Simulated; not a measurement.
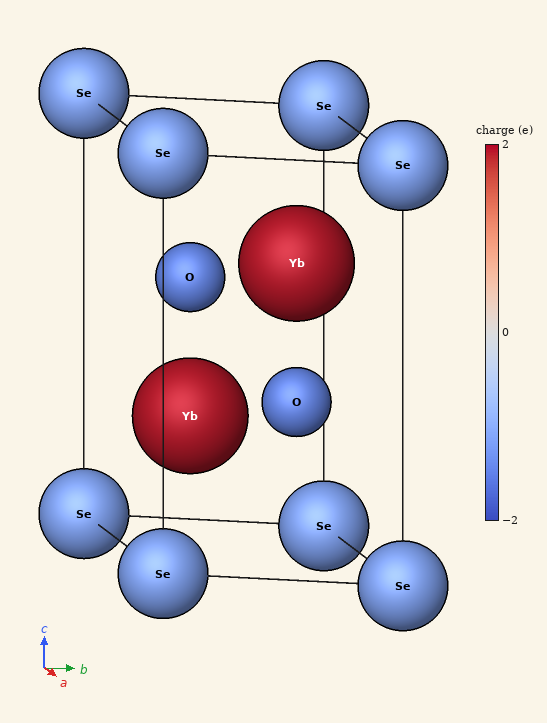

The figure gives a spheres-only picture of the atoms, viewed slightly off an axis. The edges of the simulation cell are marked. The atoms of this Yb₂SeO₂ cell are coloured by their Bader charge.

The calculation used an electronic-structure code, DFT, PAW plane waves, HSE06, with a basis cut at 420 eV, a 3×3×2 mesh of k-points, Fermi-Dirac smearing of 0.1 eV, no spin polarisation (a spin-restricted run, not always the ground state).

### Summarise the charge transfer.

Most positive: Yb; most negative: O. Charges: about Yb +1.9 e; Se -1.1 e; O -1.4 e.

The geometry is that of a structure as deposited in the Crystallography Open Database, scaled to 103.5 % of the listed volume, without relaxation. It went into a calculation with the program.

At this level of theory the cell isn't at rest (force components up to 1.1 eV/Å), so its distances can differ from those at equilibrium, the more so the softer the solid.

Timing: the run behind this (5 atoms in its input) took 74 s (wall time) on 2 threads (processor not recorded). The program was a development build.
